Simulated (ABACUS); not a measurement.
## Geometry relaxation, with input and output: Mo (part 2 of 2)

Continued. System: Mo (1 atom in the cell). Method: Kohn-Sham DFT of a periodic cell, MS2, SG15 ONCV 1.2 PBE (ABACUS 3.10.1); cutoff 1278.93 eV, 8×8×8 k-mesh, fermi-dirac of 0.05 eV. The structure derives from a Materials Project entry. The run did not end well.

Geometry of the input (Å; fractional positions):
```
-1.5838  1.5838  1.5838
1.5838  -1.5838  1.5838
1.5838  1.5838  -1.5838
Mo 0.0000  0.0000  0.0000
```

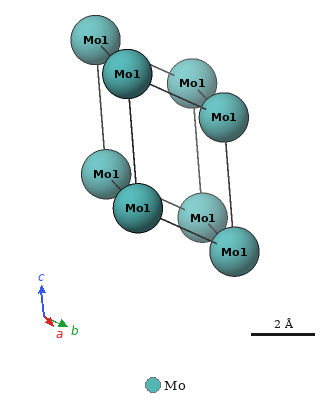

Figure 1. The geometry at step 4 of the log (spheres-only view of the cell of the calculation, seen slightly off an axis; atoms are numbered from 1 in the order of the input).

### What the program printed, continued
```
 SETUP K-POINTS
                                    nspin = 1
                   Input type of k points = Monkhorst-Pack(Gamma)
                                   nkstot = 512
                       right hand lattice = 1
(for reciprocal lattice: )
                             BRAVAIS TYPE = 3
                     BRAVAIS LATTICE NAME = 03. Cubic F (face-centered)
                                    ibrav = 3
                       right hand lattice = 1
(for k-lattice: )
                             BRAVAIS TYPE = 3
                     BRAVAIS LATTICE NAME = 03. Cubic F (face-centered)
                                    ibrav = 3
                       right hand lattice = 1
                        ROTATION MATRICES = 48
                               nkstot_ibz = 29
K-POINTS REDUCTION ACCORDING TO SYMMETRY
     IBZ    DIRECT_X    DIRECT_Y    DIRECT_Z  WEIGHT  ibz2bz
       1  0.00000000  0.00000000  0.00000000  0.0020       0
       2 -0.12500000  0.12500000  0.00000000  0.0234       1
       3 -0.25000000  0.25000000  0.00000000  0.0234       2
       4 -0.37500000  0.37500000  0.00000000  0.0234       3
       5  0.50000000  0.50000000  0.00000000  0.0117       4
       6 -0.25000000  0.12500000  0.12500000  0.0469       9
       7 -0.12500000  0.37500000 -0.25000000  0.0938      10
       8  0.50000000  0.37500000  0.12500000  0.0938      11
       9  0.50000000  0.25000000  0.25000000  0.0469      18
      10  0.37500000  0.37500000  0.25000000  0.0469      19
      11 -0.12500000  0.37500000 -0.12500000  0.0156      73
      12  0.50000000  0.25000000  0.12500000  0.0469      74
      13  0.37500000  0.37500000  0.12500000  0.0234      75
      14 -0.12500000  0.12500000  0.12500000  0.0117      79
      15  0.37500000  0.25000000  0.25000000  0.0469      82
      16 -0.25000000  0.12500000  0.25000000  0.0469      86
      17 -0.37500000  0.37500000  0.12500000  0.0469      93
      18 -0.37500000  0.25000000  0.25000000  0.0469      94
      19  0.50000000  0.50000000  0.12500000  0.0234     100
      20  0.50000000  0.37500000  0.25000000  0.0938     101
      21  0.37500000  0.37500000  0.37500000  0.0156     109
      22  0.25000000  0.25000000  0.25000000  0.0039     146
      23  0.25000000  0.25000000 -0.25000000  0.0117     150
      24 -0.37500000  0.37500000  0.25000000  0.0469     157
      25  0.50000000  0.50000000  0.25000000  0.0234     164
      26  0.50000000  0.37500000  0.37500000  0.0469     165
      27 -0.37500000  0.37500000  0.37500000  0.0117     221
      28  0.50000000  0.50000000  0.37500000  0.0234     228
      29  0.50000000  0.50000000  0.50000000  0.0020     292

                               nkstot now = 29
[... K-POINTS DIRECT COORDINATES: 29 rows ...]

           k-point number in this process = 8
       minimum distributed K point number = 7
[... stars of the k points ...]

[... K-POINTS CARTESIAN COORDINATES: 8 rows ...]

[... K-POINTS DIRECT COORDINATES: 8 rows ...]

 SETUP PLANE WAVES FOR WAVE FUNCTIONS
     energy cutoff for wavefunc (unit:Ry) = 94
              fft grid for wave functions = [ 96, 96, 96 ]
                    number of plane waves = 42891
                         number of sticks = 1657

 PARALLEL PW FOR WAVE FUNCTIONS
     PROC   COLUMNS(POT)             PW
        1           1657          42891
 --------------- sum -------------------
        1           1657          42891

 SETUP NONLOCAL PSEUDOPOTENTIALS IN PLANE WAVE BASIS
 Mo non-local projectors:
 projector 1 L=0
 projector 2 L=0
 projector 3 L=1
 projector 4 L=1
 projector 5 L=2
 projector 6 L=2
      TOTAL NUMBER OF NONLOCAL PROJECTORS = 18

 Init Non-Local PseudoPotential table :
 Init Non-Local-Pseudopotential done.

                                     npwx = 37344

 -------------------------------------------
 SELF-CONSISTENT
 -------------------------------------------

                                 init_chg = atomic

 PW ALGORITHM --------------- ION=   1  ELEC=   1--------------------------------

 Density error is 0.464398450169
                          Error Threshold = 0.01
----------------------------------------------------------
     Energy           Rydberg                 eV
----------------------------------------------------------
 E_KohnSham     -134.3463147135      -1827.8753854054
 E_Harris       -144.7336076223      -1969.2017557596
 E_Fermi        -0.1710297618        -2.3269792879
----------------------------------------------------------

 PW ALGORITHM --------------- ION=   1  ELEC=   2--------------------------------

 Density error is 0.911281309151
                          Error Threshold = 0.00331713178692
----------------------------------------------------------
     Energy           Rydberg                 eV
----------------------------------------------------------
 E_KohnSham     -134.9776375387      -1836.4649731047
 E_Harris       -121.9576686958      -1659.3192090586
 E_Fermi        -0.2906671982        -3.9547301172
----------------------------------------------------------

 PW ALGORITHM --------------- ION=   1  ELEC=   3--------------------------------

 Density error is 0.0452800622549
                          Error Threshold = 0.00331713178692
----------------------------------------------------------
     Energy           Rydberg                 eV
----------------------------------------------------------
 E_KohnSham     -135.1002160832      -1838.1327397628
 E_Harris       -135.4249770560      -1842.5513394813
 E_Fermi        -0.1691348463        -2.3011976397
----------------------------------------------------------

 PW ALGORITHM --------------- ION=   1  ELEC=   4--------------------------------

 Density error is 0.055962560897
                          Error Threshold = 0.000323429016106
----------------------------------------------------------
     Energy           Rydberg                 eV
----------------------------------------------------------
 E_KohnSham     -134.9556046079      -1836.1651997027
 E_Harris       -133.6343948295      -1818.1892184627
 E_Fermi        -0.1768211122        -2.4057746522
----------------------------------------------------------

 PW ALGORITHM --------------- ION=   1  ELEC=   5--------------------------------

 Density error is 0.584171384533
                          Error Threshold = 0.000323429016106
----------------------------------------------------------
     Energy           Rydberg                 eV
----------------------------------------------------------
 E_KohnSham     -135.1131319041      -1838.3084685212
 E_Harris       -125.0871307246      -1701.8977243259
 E_Fermi        -0.2160730556        -2.9398247409
----------------------------------------------------------

 PW ALGORITHM --------------- ION=   1  ELEC=   6--------------------------------

 Density error is 0.097308263805
                          Error Threshold = 0.000323429016106
----------------------------------------------------------
     Energy           Rydberg                 eV
----------------------------------------------------------
 E_KohnSham     -135.0246673402      -1837.1048463814
 E_Harris       -133.1102361770      -1811.0576741328
 E_Fermi        -0.1911260577        -2.6004034210
----------------------------------------------------------

 PW ALGORITHM --------------- ION=   1  ELEC=   7--------------------------------

 Density error is 0.0417296195274
                          Error Threshold = 0.000323429016106
----------------------------------------------------------
     Energy           Rydberg                 eV
----------------------------------------------------------
 E_KohnSham     -135.1125138761      -1838.3000598195
 E_Harris       -135.8729717406      -1848.6466198658
 E_Fermi        -0.1831607650        -2.4920300539
----------------------------------------------------------

 PW ALGORITHM --------------- ION=   1  ELEC=   8--------------------------------

 Density error is 0.00917726543498
                          Error Threshold = 0.00029806871091
----------------------------------------------------------
     Energy           Rydberg                 eV
----------------------------------------------------------
 E_KohnSham     -135.0731669566      -1837.7647175145
 E_Harris       -135.1200991592      -1838.4032628896
 E_Fermi        -0.1912367567        -2.6019095582
----------------------------------------------------------

 PW ALGORITHM --------------- ION=   1  ELEC=   9--------------------------------

 Density error is 0.187087716751
                          Error Threshold = 6.55518959642e-05
----------------------------------------------------------
     Energy           Rydberg                 eV
----------------------------------------------------------
 E_KohnSham     -135.0979879782      -1838.1024248389
 E_Harris       -130.2251389839      -1771.8039130226
 E_Fermi        -0.2096658185        -2.8526498077
----------------------------------------------------------

 PW ALGORITHM --------------- ION=   1  ELEC=  10--------------------------------

 Density error is 0.0193733762157
                          Error Threshold = 6.55518959642e-05
----------------------------------------------------------
     Energy           Rydberg                 eV
----------------------------------------------------------
 E_KohnSham     -135.0857289082      -1837.9356316353
 E_Harris       -135.2034263978      -1839.5369881341
 E_Fermi        -0.1899717536        -2.5846983077
----------------------------------------------------------
```

### File opt.log
```
      Step          Energy          fmax
FIRE:    0    -1847.198088       12.734622
FIRE:    1    -1846.564632        5.989122
FIRE:    2    -1844.614966        4.554927
FIRE:    3    -1842.634216        6.435862
FIRE:    4    -1840.504137        6.626536
FIRE:    5    -1839.378263        8.060183
FIRE:    6    -1838.697564        9.305557
FIRE:    7    -1839.582865       12.177140
FIRE:    8    -1838.229509       10.234588
```

### Standard output
```
ABACUS v3.10.1

               Atomic-orbital Based Ab-initio Computation at UStc

 dft_functional readin is: MGGA_X_MS2+GGA_C_REGTPSS
 dft_functional in pseudopot file is: PBE
 Please make sure this is what you need

%%%%%%%%%%%%%%%%%%%%%%%%%%%%%%%%%%%%%%%%%%%%%%%%%%%%%%%%%%%%%%%%%%%%%%%%%%%%%%%%%%%%%%%%%%%%%%%%%%%%%%%%%
 Warning: the number of valence electrons in pseudopotential > 6 for Mo: [Kr] 4d5 5s1
 Pseudopotentials with additional electrons can yield (more) accurate outcomes, but may be less efficient.
 If you're confident that your chosen pseudopotential is appropriate, you can safely ignore this warning.
%%%%%%%%%%%%%%%%%%%%%%%%%%%%%%%%%%%%%%%%%%%%%%%%%%%%%%%%%%%%%%%%%%%%%%%%%%%%%%%%%%%%%%%%%%%%%%%%%%%%%%%%%

 UNIFORM GRID DIM        : 96 * 96 * 96
 UNIFORM GRID DIM(BIG)   : 96 * 96 * 96
func,idMGGA_X_MS2 223
func,idGGA_C_REGTPSS 83
 ---------------------------------------------------------
 Self-consistent calculations for electrons
 ---------------------------------------------------------
 SPIN    KPOINTS         PROCESSORS  THREADS
 1       29              4           4
 ---------------------------------------------------------
 Use plane wave basis
 ---------------------------------------------------------
 ELEMENT NATOM       XC
 Mo      1
 ---------------------------------------------------------
 Initial plane wave basis and FFT box
 ---------------------------------------------------------
 -------------------------------------------
 SELF-CONSISTENT :
 -------------------------------------------
 START CHARGE      : atomic
 ITER       ETOT/eV          EDIFF/eV         DRHO         DKIN
 DA1     -1.82787539e+03   0.00000000e+00   4.6440e-01   4.1184e-01
 DA2     -1.83646497e+03  -8.58958770e+00   9.1128e-01   5.8376e-01
 DA3     -1.83813274e+03  -1.66776666e+00   4.5280e-02   2.9883e-01
 DA4     -1.83616520e+03   1.96754006e+00   5.5963e-02   4.0319e-01
 DA5     -1.83830847e+03  -2.14326882e+00   5.8417e-01   5.0655e-01
 DA6     -1.83710485e+03   1.20362214e+00   9.7308e-02   2.8142e-01
 DA7     -1.83830006e+03  -1.19521344e+00   4.1730e-02   1.6497e-01
 DA8     -1.83776472e+03   5.35342305e-01   9.1773e-03   1.1136e-01
 DA9     -1.83810242e+03  -3.37707324e-01   1.8709e-01   2.8824e-01
 DA10    -1.83793563e+03   1.66793204e-01   1.9373e-02   1.1132e-01
```

### File warning.log
```
dft_functional readin is: MGGA_X_MS2+GGA_C_REGTPSS
 dft_functional in pseudopot file is: PBE
 Please make sure this is what you need
                            startmag_type = 2
                       charge from rho_at = 13.9093
                         charge should be = 14
 Warning: negative or imaginary starting charge :  neg = -0.00223173 ima = 1.07142e-14 SPIN = 0

 SETUP ATOMIC RHO FOR SPIN 1
                 Electron number from rho = 14
           total electron number from rho = 14
                                should be = 14
                 charge before normalized = 14.0000000000001
                  charge after normalized = 14
```

### Trajectory as extended XYZ (Å, eV, eV/Å), 9 frames, from step=0 to step=8
```
1
Lattice="-1.5838 1.5838 1.5838 1.5838 -1.5838 1.5838 1.5838 1.5838 -1.5838" Properties=species:S:1:pos:R:3:forces:R:3 step=0 energy=-1847.19809 pressure_GPa=128.39
Mo    0.0000    0.0000    0.0000    0.0000   0.0000   0.0000
1
Lattice="-1.7777 1.7777 1.7777 1.7777 -1.7777 1.7777 1.7777 1.7777 -1.7777" Properties=species:S:1:pos:R:3:forces:R:3 step=1 energy=-1846.56463 pressure_GPa=42.70
Mo    0.0000    0.0000    0.0000    0.0000   0.0000   0.0000
1
Lattice="-1.9953 1.9953 1.9953 1.9953 -1.9953 1.9953 1.9953 1.9953 -1.9953" Properties=species:S:1:pos:R:3:forces:R:3 step=2 energy=-1844.61497 pressure_GPa=22.97
Mo    0.0000    0.0000    0.0000    0.0000   0.0000   0.0000
1
Lattice="-2.2395 2.2395 2.2395 2.2395 -2.2395 2.2395 2.2395 2.2395 -2.2395" Properties=species:S:1:pos:R:3:forces:R:3 step=3 energy=-1842.63422 pressure_GPa=22.95
Mo    0.0000    0.0000    0.0000    0.0000   0.0000   0.0000
1
Lattice="-2.5136 2.5136 2.5136 2.5136 -2.5136 2.5136 2.5136 2.5136 -2.5136" Properties=species:S:1:pos:R:3:forces:R:3 step=4 energy=-1840.50414 pressure_GPa=16.71
Mo    0.0000    0.0000    0.0000    0.0000   0.0000   0.0000
1
Lattice="-2.8213 2.8213 2.8213 2.8213 -2.8213 2.8213 2.8213 2.8213 -2.8213" Properties=species:S:1:pos:R:3:forces:R:3 step=5 energy=-1839.37826 pressure_GPa=14.38
Mo    0.0000    0.0000    0.0000    0.0000   0.0000   0.0000
1
Lattice="-3.1666 3.1666 3.1666 3.1666 -3.1666 3.1666 3.1666 3.1666 -3.1666" Properties=species:S:1:pos:R:3:forces:R:3 step=6 energy=-1838.69756 pressure_GPa=11.74
Mo    0.0000    0.0000    0.0000    0.0000   0.0000   0.0000
1
Lattice="-3.5542 3.5542 3.5542 3.5542 -3.5542 3.5542 3.5542 3.5542 -3.5542" Properties=species:S:1:pos:R:3:forces:R:3 step=7 energy=-1839.58287 pressure_GPa=10.86
Mo    0.0000    0.0000    0.0000    0.0000   0.0000   0.0000
1
Lattice="-3.9892 3.9892 3.9892 3.9892 -3.9892 3.9892 3.9892 3.9892 -3.9892" Properties=species:S:1:pos:R:3:forces:R:3 step=8 energy=-1838.22951 pressure_GPa=6.46
Mo    0.0000    0.0000    0.0000    0.0000   0.0000   0.0000
```
